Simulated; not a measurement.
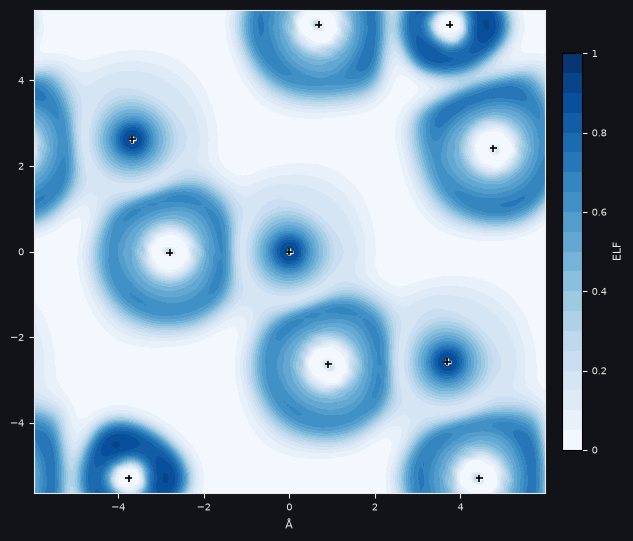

The electron localisation function on a plane through atoms (crosses mark nuclei in the plane).

The calculation used DFT PBEsol, scalar-relativistic, plane waves, PAW.

Candidates:
A. Cd15GaTe16 (cell with a defect), a = 11.24 Å, b = 11.24 Å, c = 11.24 Å, α = 109.47°, β = 109.47°, γ = 109.47°. Spin-polarised.
B. LaCd15Te16 (cell with a defect), a = 11.24 Å, b = 11.24 Å, c = 11.24 Å, α = 109.47°, β = 109.47°, γ = 109.47°. The program warned that a starting moment wasn't kept; spin-polarised, but the moments vanished.
C. AlN, a = 3.11 Å, b = 3.11 Å, c = 4.98 Å, α = 90.00°, β = 90.00°, γ = 120.00°. Space group P6₃mc; a cell that goes back to a database of computed crystals (as listed there, or changed since), not necessarily the ambient phase.

### Which candidate gave the map?

Candidate B: LaCd15Te16 on the (010) plane of the calculation cell, which holds La, Cd and Te. Cd–Te (2.79 Å): the ELF is about 0.50 at the midpoint. La–Te (3.06 Å): the ELF is about 0.45 at the midpoint and 0.30 at its lowest between the atoms.

Wall time of the runs: PBEsol cell relaxation (4 atoms), 2.8 s on 8 threads of Arm Neoverse V1; PBEsol relaxation (2 runs, 32 atoms), 2.1 to 3.7 min each on 8 threads of Arm Neoverse V2. The times give a sense of scale, and aren't a controlled comparison. The hosts were shared with other jobs. The program was a development build.
